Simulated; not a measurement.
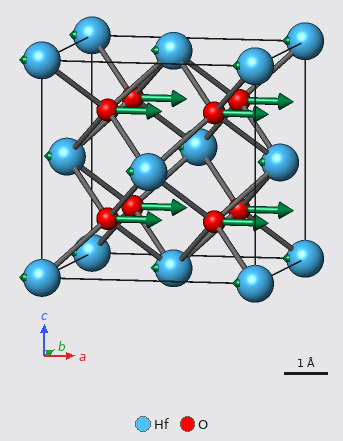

The lowest optical mode of crystalline HfO₂, space group Fm-3m (No. 225), at the zone centre. Displacements are drawn as green arrows; their common scale and sign are arbitrary. Style: ball-and-stick. Shown: the conventional cell (4 times the calculation's cell), from a free direction. Lengths and directions refer to the drawn axes.

These are results of DFT PBE, scalar-relativistic, plane waves, PAW, not measurements.

The input:
```yaml
crystal:
  lattice:
    - [0.0, 2.5488057606, 2.5488057606]
    - [2.5488057606, 0.0, 2.5488057606]
    - [2.5488057606, 2.5488057606, 0.0]
  atoms:
    - { symbol: Hf, position: [0.0, 0.0, 0.0] }
    - { symbol: O, position: [0.25, 0.25, 0.25] }
    - { symbol: O, position: [0.75, 0.75, 0.75] }
basis:
  ecutwfc: 420
kpoints:
  mp_grid: { grid: [8, 8, 8] }
hamiltonian:
  xc: pbe
scf:
  occupations: { method: gaussian, width: 0.05 }
output:
  eigenvalues: true
phonons:
  method: fd
  supercell: [1, 1, 1]
  amplitude: 0.02
  eigenvectors: true
  dielectric: false
```

Launched with:
```bash
dft run input.yaml --threads 2 --pin off --max-ram 5120MiB --backend cpu --events-out ev --progress --plain --runs-dir out
```

Frequencies are those without the non-analytic (LO–TO) term.

> Is this crystal at a minimum with respect to the drawn distortion?

Yes: this softest mode has a real frequency, and so have all others here. That speaks for this wave vector alone: the rest of the zone isn't judged here. This is the T₁u mode (triply degenerate; one member of the set is drawn) at 216 cm⁻¹, the lowest optical level, infrared-active by symmetry. The O sublattice moves against the Hf sublattice, along a; the kinetic energy is shared as O 85 %, Hf 15 %.

Run time: the PBE phonon run behind this took 5.5 s (wall time) on 2 threads of Intel Xeon Platinum 8488C (Sapphire Rapids), with a peak memory of 0.46 GiB. The host was shared, so the time is rough. The program was a development build.
